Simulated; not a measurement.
## Band-structure calculation, with input and output: SiO2 (part 2 of 2)

The same run, continued: SiO2 (I-42d, 6 atoms in the cell); DFT, PBEsol, PAW with the program's default frozen-core files, scalar-relativistic, no spin polarisation; cutoff 420 eV, 7×7×7 k-mesh, Fermi–Dirac smearing of 0.03 eV. The structure derives from an entry of the Crystallography Open Database. It belongs to a series of runs on one base structure; here: PAW files in place of LAPW.

Geometry of the input (Å; fractional positions):
```
-2.3740  2.3740  3.7440
2.3740  -2.3740  3.7440
2.3740  2.3740  -3.7440
Si 0.0000  0.0000  0.0000
Si 0.7500  0.2500  0.5000
O  0.9984  0.6250  0.8734
O  0.3750  0.2484  0.3734
O  0.7516  0.1250  0.1266
O  0.8750  0.0016  0.6266
```

## File dos.tsv, continued
```
0.800000	0.000000e0	3.200000e1
1.000000	0.000000e0	3.200000e1
1.200000	0.000000e0	3.200000e1
1.400000	0.000000e0	3.200000e1
1.600000	0.000000e0	3.200000e1
1.800000	0.000000e0	3.200000e1
2.000000	0.000000e0	3.200000e1
2.200000	0.000000e0	3.200000e1
2.400000	0.000000e0	3.200000e1
2.600000	0.000000e0	3.200000e1
2.800000	0.000000e0	3.200000e1
3.000000	8.581063e-3	3.200008e1
3.200000	9.126090e-2	3.200751e1
3.400000	1.595043e-1	3.203493e1
3.600000	2.113513e-1	3.207155e1
3.800000	2.724234e-1	3.211980e1
4.000000	3.352053e-1	3.218059e1
4.200000	4.003812e-1	3.225398e1
4.400000	4.715635e-1	3.234106e1
4.600000	5.492006e-1	3.244285e1
4.800000	6.601173e-1	3.256251e1
5.000000	8.273937e-1	3.270899e1
5.200000	1.100515e0	3.290276e1
5.400000	1.198530e0	3.313254e1
5.600000	1.287457e0	3.338843e1
5.800000	1.416590e0	3.365235e1
6.000000	1.370616e0	3.394113e1
6.200000	2.280220e0	3.421585e1
6.400000	5.287665e0	3.508172e1
6.600000	3.746597e0	3.595383e1
6.800000	5.356829e0	3.669944e1
7.000000	6.317425e0	3.800052e1
7.200000	3.595381e0	3.912454e1
7.400000	1.434318e0	3.954959e1
7.600000	8.798420e-1	3.977169e1
7.800000	9.169725e-1	3.993386e1
8.000000	4.558152e0	4.033665e1
```

## File populations.tsv
```
# site	symbol	l	j	q
# orbitals = lowdin
# n_electrons = 32.000000
# spilling = 0.014150
0	Si	0_3S	-	0.699568
0	Si	1_3P	-	1.524727
1	Si	0_3S	-	0.699568
1	Si	1_3P	-	1.524727
2	O	0_2S	-	1.605535
2	O	1_2P	-	5.169121
3	O	0_2S	-	1.605535
3	O	1_2P	-	5.169121
4	O	0_2S	-	1.605535
4	O	1_2P	-	5.169121
5	O	0_2S	-	1.605535
5	O	1_2P	-	5.169121
```

## File rho_z.tsv
```
# z_ang	rho[e/angstrom^3]
# format = dft-planar-average/11
# lattice	-2.374050000	2.374050000	3.744000000
# lattice	2.374050000	-2.374050000	3.744000000
# lattice	2.374050000	2.374050000	-3.744000000
# sites	6
# site	14	0.000000000	0.000000000	0.000000000
# site	14	0.000000000	2.374050000	1.872000000
# site	8	1.187025000	2.959870578	2.808000000
# site	8	0.585820578	1.187025000	0.936000000
# site	8	-1.187025000	1.788229422	2.808000000
# site	8	-0.585820578	3.561075000	0.936000000
0.000000	3.479126e-1
0.139691	3.537266e-1
0.279383	3.681233e-1
0.419074	3.841960e-1
0.558766	3.955164e-1
0.698457	3.987642e-1
0.838149	3.939693e-1
0.977840	3.841120e-1
1.117532	3.744658e-1
1.257223	3.704648e-1
1.396915	3.744658e-1
1.536606	3.841120e-1
1.676298	3.939693e-1
1.815989	3.987642e-1
1.955681	3.955164e-1
2.095372	3.841960e-1
2.235063	3.681233e-1
2.374755	3.537266e-1
2.514446	3.479126e-1
2.654138	3.537266e-1
2.793829	3.681233e-1
2.933521	3.841960e-1
3.073212	3.955164e-1
3.212904	3.987642e-1
3.352595	3.939693e-1
3.492287	3.841120e-1
3.631978	3.744658e-1
3.771670	3.704648e-1
3.911361	3.744658e-1
4.051053	3.841120e-1
4.190744	3.939693e-1
4.330435	3.987642e-1
4.470127	3.955164e-1
4.609818	3.841960e-1
4.749510	3.681233e-1
4.889201	3.537266e-1
```

## File v_z.tsv
```
# z_ang	v_es[eV]	v_tot[eV]
# format = dft-planar-average/11
# xc	pbesol
# density_cutoff_ev	1680
# datasets	Si=:simpson_from_first_knot:soft:shift=-540422	O=:simpson_from_first_knot:soft:shift=-234619
# lattice	-2.374050000	2.374050000	3.744000000
# lattice	2.374050000	-2.374050000	3.744000000
# lattice	2.374050000	2.374050000	-3.744000000
# sites	6
# site	14	0.000000000	0.000000000	0.000000000
# site	14	0.000000000	2.374050000	1.872000000
# site	8	1.187025000	2.959870578	2.808000000
# site	8	0.585820578	1.187025000	0.936000000
# site	8	-1.187025000	1.788229422	2.808000000
# site	8	-0.585820578	3.561075000	0.936000000
0.000000	2.845502e-1	-8.581739e0
0.139691	3.873107e-1	-8.451282e0
0.279383	6.561533e-1	-8.120422e0
0.419074	9.966500e-1	-7.712074e0
0.558766	1.354512e0	-7.282160e0
0.698457	1.810942e0	-6.751975e0
0.838149	2.307815e0	-6.203164e0
0.977840	2.678539e0	-5.815334e0
1.117532	2.900333e0	-5.596077e0
1.257223	2.977145e0	-5.522201e0
1.396915	2.900333e0	-5.596077e0
1.536606	2.678539e0	-5.815334e0
1.676298	2.307815e0	-6.203164e0
1.815989	1.810942e0	-6.751975e0
1.955681	1.354512e0	-7.282160e0
2.095372	9.966500e-1	-7.712074e0
2.235063	6.561533e-1	-8.120422e0
2.374755	3.873107e-1	-8.451282e0
2.514446	2.845502e-1	-8.581739e0
2.654138	3.873107e-1	-8.451282e0
2.793829	6.561533e-1	-8.120422e0
2.933521	9.966500e-1	-7.712074e0
3.073212	1.354512e0	-7.282160e0
3.212904	1.810942e0	-6.751975e0
3.352595	2.307815e0	-6.203164e0
3.492287	2.678539e0	-5.815334e0
3.631978	2.900333e0	-5.596077e0
3.771670	2.977145e0	-5.522201e0
3.911361	2.900333e0	-5.596077e0
4.051053	2.678539e0	-5.815334e0
4.190744	2.307815e0	-6.203164e0
4.330435	1.810942e0	-6.751975e0
4.470127	1.354512e0	-7.282160e0
4.609818	9.966500e-1	-7.712074e0
4.749510	6.561533e-1	-8.120422e0
4.889201	3.873107e-1	-8.451282e0
```

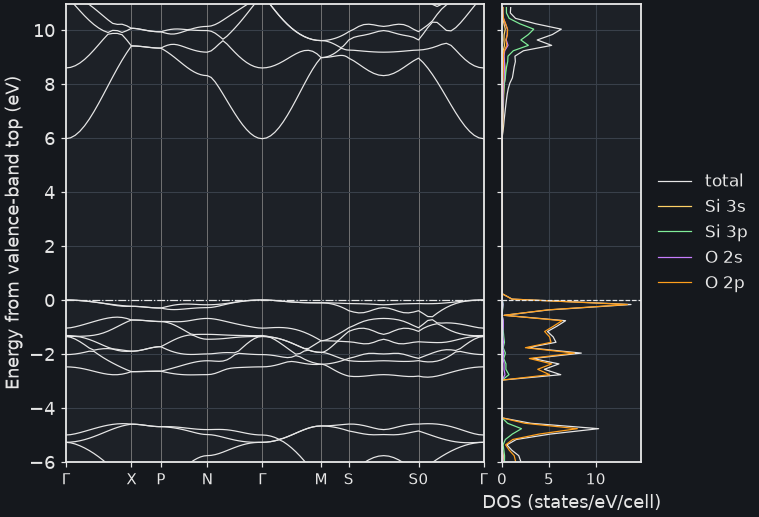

Figure 1. Band structure along Γ–X–P–N–Γ–M–S–S0–Γ and density of states (projected on Löwdin-orthogonalised atomic shells), with energies from the valence-band top. There is a gap of 5.97 eV on this path, direct, at Γ.

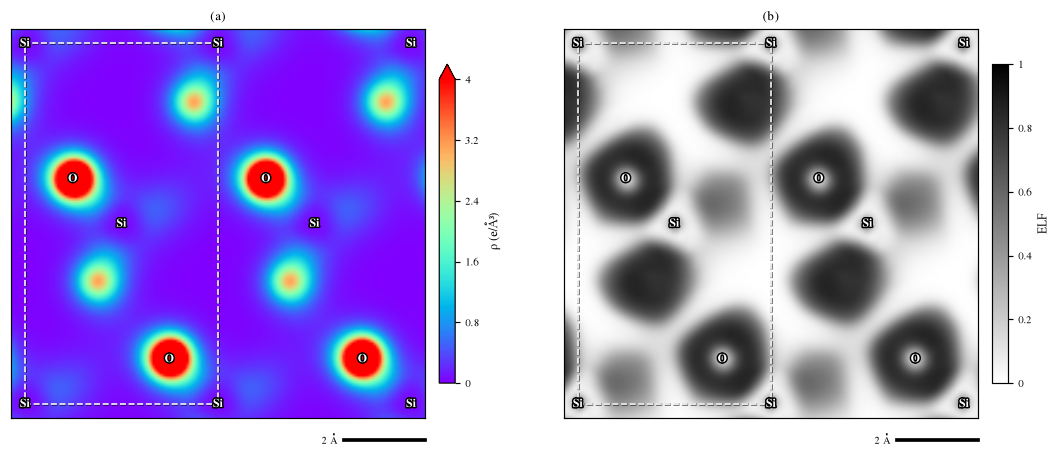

Figure 2. (a) valence electron density; (b) electron localisation function on the (101) plane of the conventional cell. Atoms in the plane: Si and O. Away from the nuclei the density in this plane falls to 0.006 e/Å³ at its lowest. The plotted fields are those of the smooth pseudo-waves, so they aren't physical inside the PAW spheres.

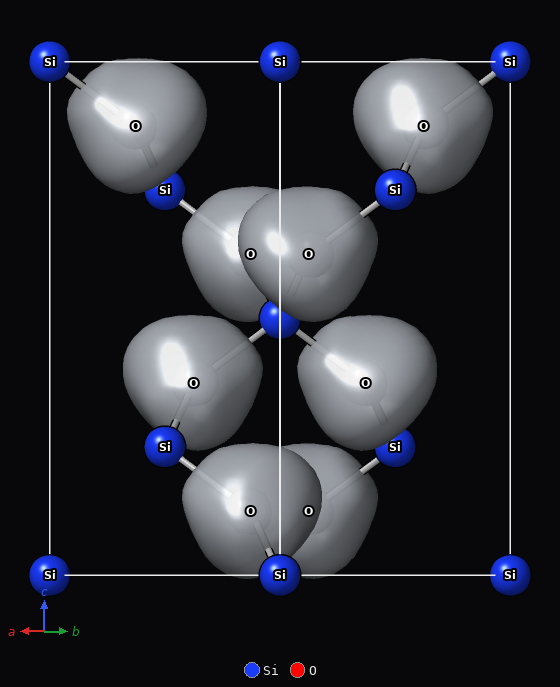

Figure 3. Isosurface of the ELF at 0.65 (grey), seen along [110]. Only the valence region is drawn (cores and ρ < 0.01 e/Å³ removed). Sticks mark near contacts. The outline is the cell set on symmetry axes. Along the contacts the grid gives the following. Si–O (1.62 Å): the ELF peaks at about 0.85 between the atoms (a polar covalent bond).

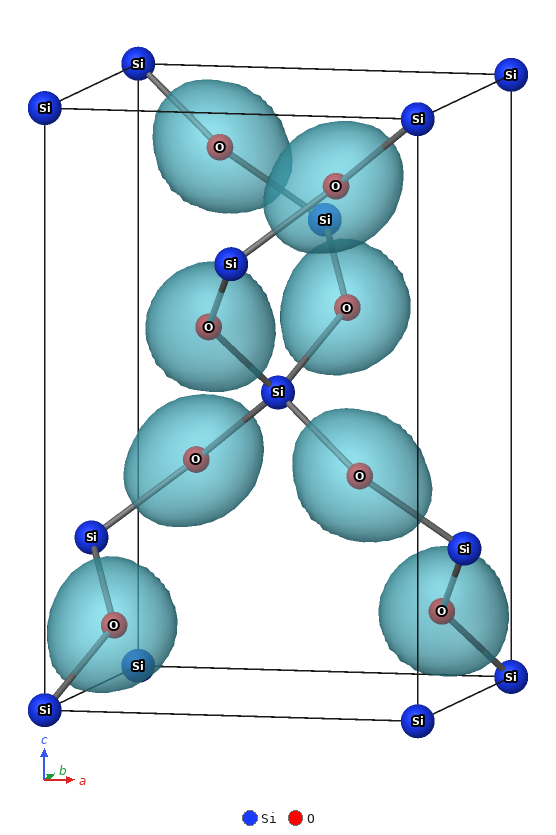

Figure 4. Isosurface of the valence pseudo-density at 0.8 e/Å³ (cyan), seen slightly off an axis. Sticks mark near contacts. The outline is the cell set on symmetry axes. At this value the density breaks into separate islands; it holds about 65 % of the electrons treated as valence. On the grid the lowest density along these lines, outside the cores, is 1 e/Å³ (Si–O, 1.62 Å).

## Summary

- outcome: converged
- space group (tolerance 0.01 Å): I-42d (122)
- electrons treated: 32
- free energy: −3493.1976 eV
- Fermi energy: 4.119 eV
- gap on the k-point mesh: 5.97 eV
- pressure: 1.08 GPa
- field gradient V_zz (10²¹ V/m²): Si −0.61, Si −0.61, O 8.77, O 8.77, O 8.77, O 8.77
- largest force (length of the vector): 0.006 eV/Å
- hardware: 2 threads of Intel Xeon @ 2.90GHz (Ice Lake), 64 GiB of memory available, shared host
- wall time: 37 s (CPU time 72 s)
- peak memory: 0.46 GiB
